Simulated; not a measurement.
A series of calculations on NaHg2

**1. Relaxation**

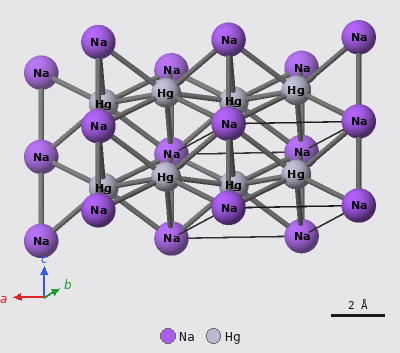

Solid NaHg2 (set up in P6/mmm), before the relaxation. The picture is a ball-and-stick view of the cell of the calculation, repeated 2 × 1 × 2 with one cell outlined, seen from a free direction.

Case: biaxial strain in the a-b plane of -3.0 %; c and atoms relaxed.

Computed with DFT r2SCAN, scalar-relativistic, plane waves, PAW.

Input file:
```yaml
crystal:
  lattice:
    - [4.9392124362, 0.0, 0.0]
    - [-2.4696062181, 4.2774834445, 0.0]
    - [0.0, 0.0, 3.296282574]
  atoms:
    - { symbol: Na, position: [0.0, 0.0, 0.0] }
    - { symbol: Hg, position: [0.3333333333, 0.6666666667, 0.5] }
    - { symbol: Hg, position: [0.6666666667, 0.3333333333, 0.5] }
basis:
  ecutwfc: 500
kpoints:
  mp_grid: { grid: [12, 12, 16] }
hamiltonian:
  xc: r2scan
scf:
  occupations: { method: gaussian, width: 0.1 }
output:
  forces: true
  stress: true
  eigenvalues: true
  write_density: true
  write_potential: true
  elf: true
  volumetric_format: npy
relax:
  adjacent_minimum: "off"
  f_tol: 0.008
  max_steps: 40
  cell: { stress_tol: 0.015, fix: [a, b, gamma] }
```

Launched with:
```bash
dft run input.yaml --threads 1 --pin off --max-ram 2560MiB --backend cpu --events-out ev --progress --plain --runs-dir out
```

Question: Predict the outcome.

Answer: The atoms keep their places relative to the cell (all moves are under 0.005 Å). Cell: a = b unchanged at 4.939 Å, c 3.296 → 3.329 Å (+1.0 %). Volume +1.0 %. Among the contacts that change: Na1–Na1 3.296 → 3.329 Å, Na1–Hg2 3.294 → 3.302 Å. The space group stays P6/mmm (No. 191). The energy falls by 1.0 meV per cell of the calculation in 3 accepted moves (5 points after the start). All forces vanish by symmetry, so only the cell relaxes. The pressure goes from 1.96 to 1.68 GPa. The SCF was repeated twice at an unchanged geometry on a basis and grid sized afresh for the cell, which shifted the energy by 0.2 meV per cell of the calculation at most.

Step by step:

| step | E − E(0), meV/atom | pressure, GPa | volume, Å³/atom | note |
| --- | --- | --- | --- | --- |
| 0 | 0.00 | 1.96 | 23.214 |  |
| 1 | -0.22 | 1.80 | 23.344 |  |
| 2 | -0.25 | 1.69 | 23.436 |  |
| 3 | -0.32 | 1.69 | 23.436 | same geometry, new basis |
| 4 | -0.32 | 1.68 | 23.444 |  |
| 5 | -0.32 | 1.68 | 23.444 | same geometry, new basis |

After the run, drawn alike:

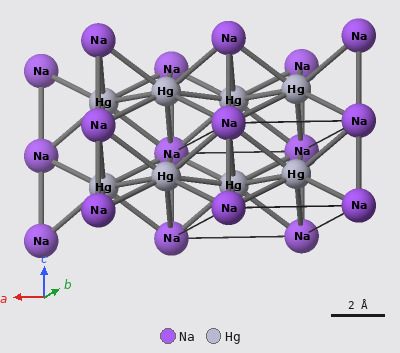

**2. Relaxation**

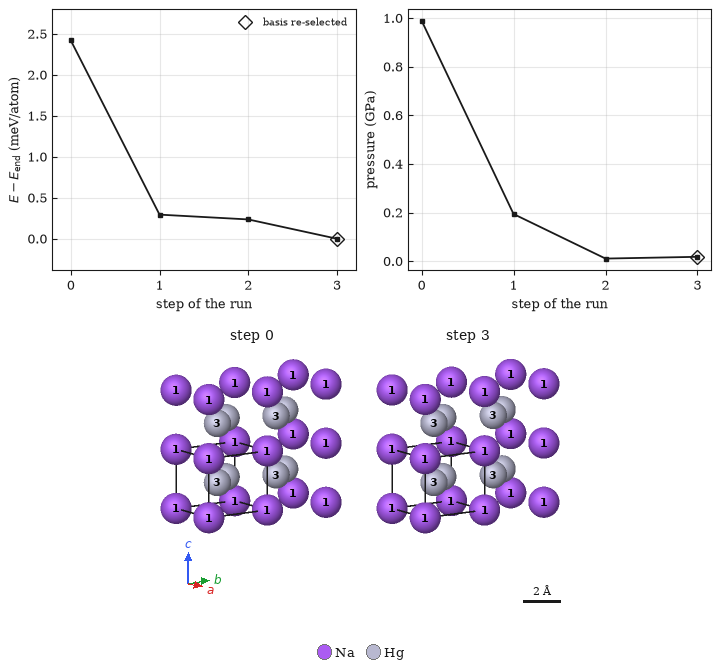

First and last geometry of a relaxation of solid NaHg₂ (set up in P6/mmm), with the history of the run. Style: spheres-only. Shown: the cell of the calculation, repeated 1 × 2 × 2 with one cell outlined, slightly off an axis.

These are results of an electronic-structure code, DFT r2SCAN, scalar-relativistic, plane waves, PAW, not measurements. Set-up: plane-wave cutoff 500 eV; k-point mesh 12 × 12 × 14; occupations gaussian; smearing width 0.1 eV; no spin polarisation; cell and atoms relaxed; force threshold 0.005 eV/Å; at most 80 steps.

> Did the run converge, and what did it change?

It converged. The atoms keep their places relative to the cell (all moves are under 0.005 Å). Cell: a = b 5.029 → 5.092 Å (+1.3 %), c 3.230 → 3.238 Å (+0.2 %). Volume +2.8 %. Near-neighbour distances that change, for instance: Hg–Hg 2.903 → 2.940 Å, Hg–Na 3.323 → 3.356 Å, Na–Na 3.230 → 3.238 Å. The space group stays P6/mmm (No. 191). Over 2 accepted moves (3 points after the start) the energy falls by 2.4 meV per atom. All forces vanish by symmetry, so only the cell relaxes. Pressure: 0.99 GPa at the start and 0.02 GPa at the end. At 1 point the geometry stayed and the basis and grid were re-selected for the new cell (energy shift of 0.2 meV per atom at most each time). Cost: 2.5 min on 1 thread of Arm Neoverse V1 (shared host), peak memory 0.74 GiB.

**3. A change**

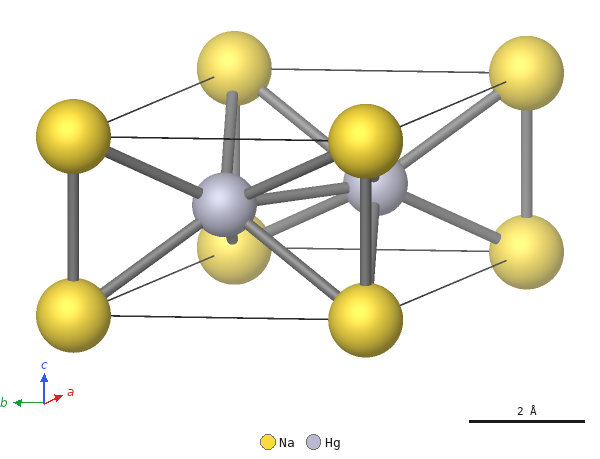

Reference structure: a crystal of NaHg₂ (set up in P6/mmm). Style: ball-and-stick. Shown: the cell of the calculation, from a free direction.

These are results of an electronic-structure code, DFT r2SCAN, scalar-relativistic, plane waves, PAW, not measurements. Settings: plane-wave cutoff 500 eV; k-point mesh 12 × 12 × 16; occupations gaussian; smearing width 0.1 eV; no spin polarisation.

Now this is done to it. Biaxial strain in the a–b plane, −4.5 %, is applied. The c axis and the atoms are relaxed.

Input
```yaml
crystal:
  lattice:
    - [4.8628328625, 0.0, 0.0]
    - [-2.4314164312, 4.2113367933, 0.0]
    - [0.0, 0.0, 3.3254245614]
  atoms:
    - { symbol: Na, position: [0.0, 0.0, 0.0] }
    - { symbol: Hg, position: [0.3333333333, 0.6666666667, 0.5] }
    - { symbol: Hg, position: [0.6666666667, 0.3333333333, 0.5] }
basis:
  ecutwfc: 500
kpoints:
  mp_grid: { grid: [12, 12, 16] }
hamiltonian:
  xc: r2scan
scf:
  occupations: { method: gaussian, width: 0.1 }
output:
  forces: true
  stress: true
  eigenvalues: true
relax:
  adjacent_minimum: "off"
  f_tol: 0.008
  max_steps: 40
  cell: { stress_tol: 0.015, fix: [a, b, gamma] }
```

Launched with:
```bash
dft run input.yaml --threads 1 --pin off --max-ram 2560MiB --backend cpu --events-out ev --progress --plain --runs-dir out
```

What does the calculation give for the changed structure?

Energy change: +25.3 meV per atom. Pressure: 0.0 GPa before, 2.8 GPa after. The principal stresses (compression positive) are 0.0 GPa along c and 4.2 GPa across it. The volume changes by −4.6 %, with a = b 5.092 → 4.863 Å (−4.5 %), c 3.238 → 3.387 Å (+4.6 %). No atom moves by more than 0.005 Å relative to the cell. Near-neighbour distances before and after: Na–Na 3.238 → 3.387 Å, Hg–Hg 2.940 → 2.808 Å, Hg–Na 3.356 → 3.279 Å. The space group stays P6/mmm (No. 191).

Drawn alike, the variant:

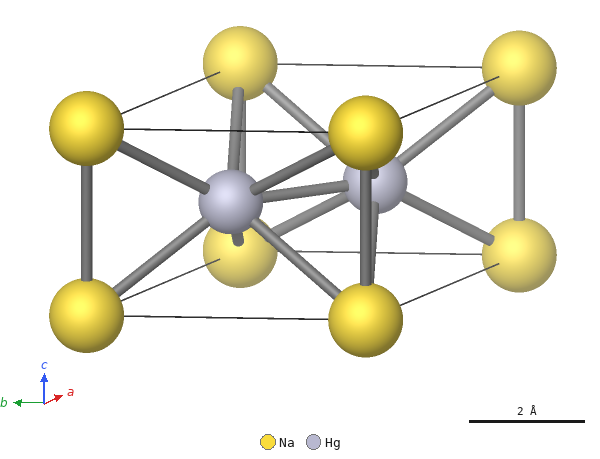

**4. Series**

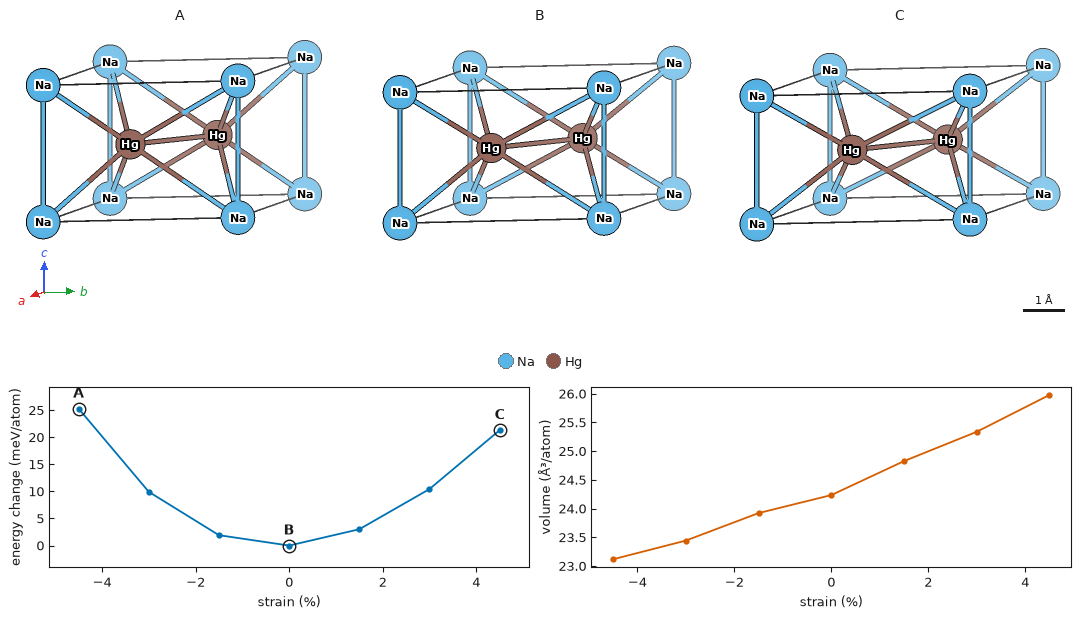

Members of a series of calculations on solid NaHg2 (set up in P6/mmm), marked on the first curve. Style: ball-and-stick. Shown: the cell of the calculation, slightly off an axis.

Computed with an electronic-structure code, DFT r2SCAN, scalar-relativistic, plane waves, PAW. Set-up: plane-wave cutoff 500 eV; k-point mesh 12 × 12 × 16; occupations gaussian; smearing width 0.1 eV; no spin polarisation.

**Describe the series.**

Biaxial strain in the a–b plane, c and atoms relaxed. A (strain −4.5 %): energy change 25.3 meV/atom, volume 23.12 Å³ per atom. B (strain 0.0 %): energy change 0.0 meV/atom, volume 24.24 Å³ per atom. C (strain 4.5 %): energy change 21.3 meV/atom, volume 25.98 Å³ per atom. The rest compares A with C. The drawn cell changes as follows: a = b 4.863 → 5.321 Å (+9.4 %), c 3.387 → 3.178 Å (−6.2 %); the volume changes by +12.4 %. Some distances before and after: Hg–Hg 2.808 → 3.072 Å, Na–Na 3.387 → 3.178 Å, Hg–Hg 3.387 → 3.178 Å.
